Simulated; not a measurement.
ZrO₂

Input file:

```
crystal:
  lattice:
    - [0.0, 2.535, 2.535]
    - [2.535, 0.0, 2.535]
    - [2.535, 2.535, 0.0]
  atoms:
    - { symbol: Zr, position: [-0.0523007974, 0.0, 0.0] }
    - { symbol: O, position: [0.25, 0.25, 0.25] }
    - { symbol: O, position: [0.75, 0.75, 0.75] }
basis:
  ecutwfc: 420
kpoints:
  mp_grid: { grid: [8, 8, 8] }
hamiltonian:
  xc: pbe
scf:
  occupations: { method: gaussian, width: 0.05 }
output:
  forces: true
  stress: true
  eigenvalues: true
  write_density: true
  write_potential: true
  elf: true
  volumetric_format: npy
```

Launched as:

```sh
dft run input.yaml --threads 1 --pin off --max-ram 2560MiB --backend cpu --events-out ev --progress --plain --runs-dir out
```

Below, planes, directions and counts refer to the conventional cell (a = 3.59 Å, b = 5.07 Å, c = 3.59 Å, α = 90.00°, β = 90.00°, γ = 90.00°).

Space group Imm2; changed on purpose from its base cell (all Zr atoms moved +0.188 Å, as atom 1 towards its neighbour atom 1 (Zr) at 3.585 A); not relaxed (largest force 1.3 eV/Å); computed pressure about 11 GPa in this cell.

All numbers below come from DFT PBE, scalar-relativistic, plane waves, PAW.

Q: Predict the valence pseudo-density and electron localisation function between the atoms.

A: Zr–O (2.05 Å): the density is about 0.78 e/Å³ at the midpoint; the ELF peaks at about 0.85 in the valence shell of O, 0.6 Å from its nucleus, and drops to about 0.25 between the two atoms: no localised pair shows between them.
Zr–O (2.35 Å): ρ is about 0.37 e/Å³ halfway; the ELF peaks at about 0.85 in the valence shell of O, 0.7 Å from its nucleus, and drops to about 0.15 between the two atoms: no localised pair shows between them.

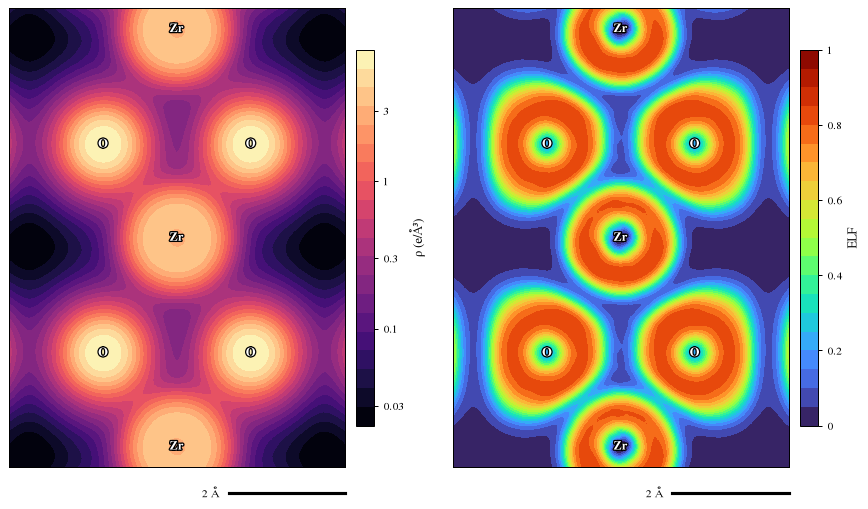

Computed valence pseudo-density and electron localisation function on the (100) plane of the conventional cell, in this order. 

In a PAW calculation such maps are meaningful between the atoms, not at the nuclei.

The PBE single point behind this (3 atoms in its input) needed 6.2 s of wall time on one thread of Intel Xeon at 2.7 GHz, with a peak memory of 0.37 GiB. The host was shared, so the time is rough. The program was a development build.
